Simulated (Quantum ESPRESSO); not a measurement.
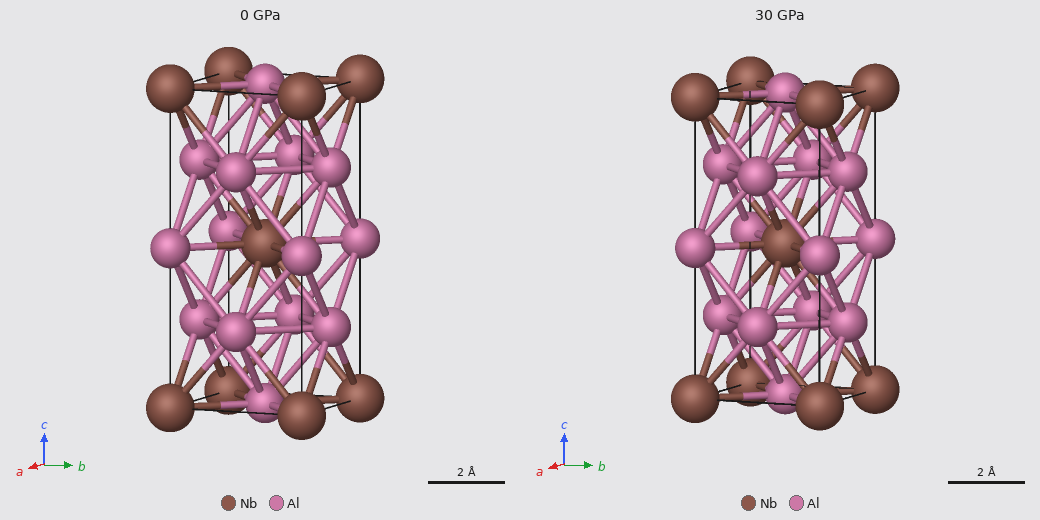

NbAl3, space group I4/mmm (No. 139), relaxed (cell and atoms) under a series of hydrostatic pressures; the conventional cell is drawn at the lowest and the highest, to one scale (sticks follow a distance rule). The start was a structure listed in the Materials Project. It needn't be the stable form of this composition.

Alike in all runs: Quantum ESPRESSO 7.5; functional PBEsol; potentials GBRV 1.5 PBEsol; cutoff 707 eV; k mesh 10 × 10 × 10 on the run's cell of 4 atoms; occupations fermi-dirac, width 0.05 eV; no spin polarisation; no spin-orbit coupling.

| pressure (GPa) | volume (Å³/atom) | a (Å) | c (Å) |
| --- | --- | --- | --- |
| 0.0 | 15.629 | 3.821 | 8.564 |
| 2.0 | 15.404 | 3.803 | 8.521 |
| 5.0 | 15.094 | 3.778 | 8.461 |
| 10.0 | 14.638 | 3.741 | 8.369 |
| 20.0 | ? | ? | ? |
| 30.0 | 13.288 | 3.625 | 8.088 |

Q: Fit a third-order Birch-Murnaghan equation to the rows given and use it to fill in the volume that is left out.

A: The fit gives V0 = 15.63 Å³/atom, B0 = 134 GPa and B0′ = 4.0, which puts the volume at 20.0 GPa at 13.89 Å³/atom. The run gave volume 13.889 Å³/atom; a 3.678 Å; c 8.215 Å.

Q: Which axis yields most up to 30 GPa?

A: The axes shrink nearly alike: a −5.1 %, c −5.6 %, against −15.0 % in volume.

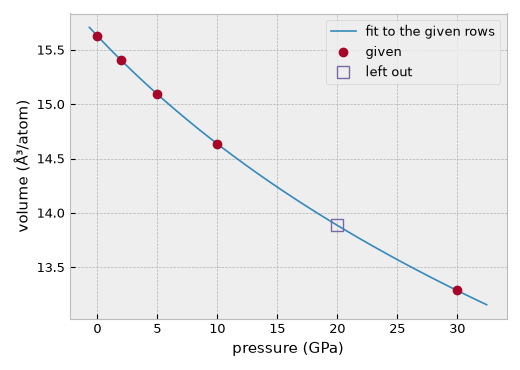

Volume against pressure, with the fit. The structure was kept in its own symmetry, so a change to another phase within this range wouldn't be seen.

Cost: 6 timed runs behind this (PBEsol cell relaxation; inputs of 4 atoms) took 4.4 to 6.2 min of wall time each (median 5.7 min), on 2 MPI ranks of Arm Neoverse V2. Launch command: `OMP_NUM_THREADS=1 mpirun -n 2 pw.x -nk 2 -in pw.in > pw.out`. The hosts were shared with other jobs.
